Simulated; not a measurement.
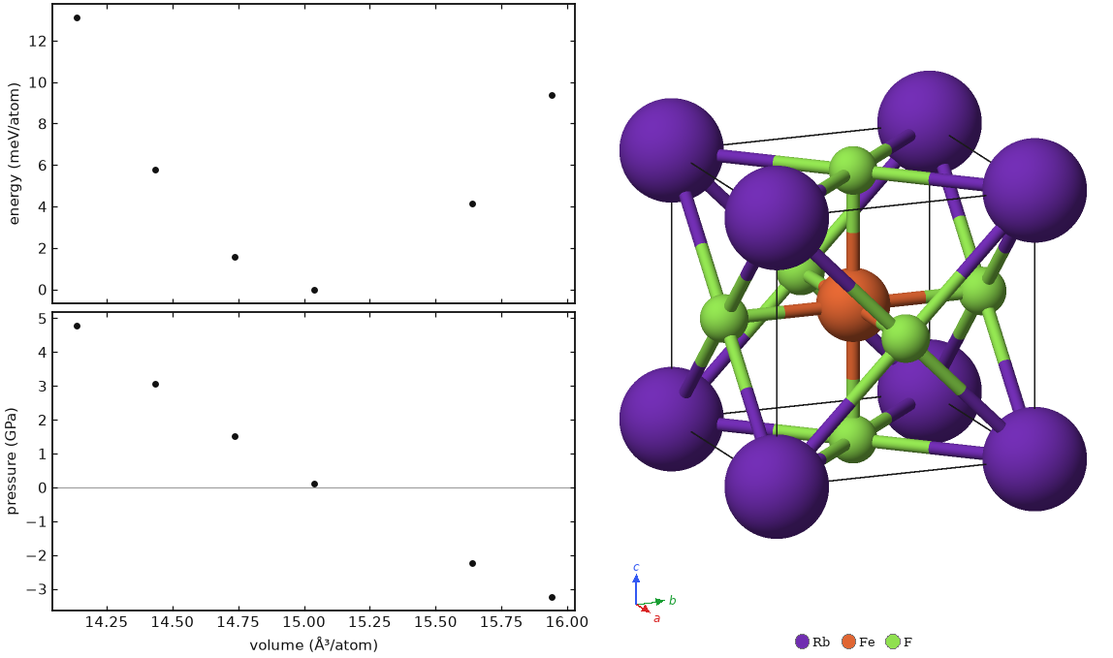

Plotted: energy and pressure against volume for RbFeF₃, space group Pm-3m (No. 221). The conventional cell is drawn beside the plot.

Starting cell:
```cif
data_structure
_symmetry_space_group_name_H-M 'P 1'
_symmetry_Int_Tables_number 1
_cell_length_a 4.2207
_cell_length_b 4.2207
_cell_length_c 4.2207
_cell_angle_alpha 90.000
_cell_angle_beta 90.000
_cell_angle_gamma 90.000
_cell_volume 75.19
loop_
_atom_site_label
_atom_site_type_symbol
_atom_site_fract_x
_atom_site_fract_y
_atom_site_fract_z
_atom_site_occupancy
Rb1 Rb 0.00000 0.00000 0.00000 1
Fe1 Fe 0.50000 0.50000 0.50000 1
F1 F 0.50000 0.50000 0.00000 1
F2 F 0.50000 0.00000 0.50000 1
F3 F 0.00000 0.50000 0.50000 1
```

Computed with an electronic-structure code: plane-wave DFT, collinear spins; energies at scaled volumes of the given cell, shape and fractions fixed, counted from the fit's minimum, third-order Birch-Murnaghan fit. Level: PBE, collinear spin.

- k mesh: 6×6×6
- occupations: Fermi–Dirac
- smearing width: 0.05 eV
- potentials: built-in PAW
- wave cutoff: 420 eV
- density cutoff: 1680 eV

The point at volume 15.34 Å³/atom is left out of the plot. What does the calculation give there?

| volume (Å³/atom) | energy (meV/atom) | pressure (GPa) |
| --- | --- | --- |
| 15.34 | 0.96 | −1.13 |

The PBE equation of state behind this (5 atoms in its input) took 9.6 min of wall time on 2 threads of Intel Xeon at 2.5 GHz (Skylake/Cascade Lake). The host was shared with other jobs. The program was a development build.
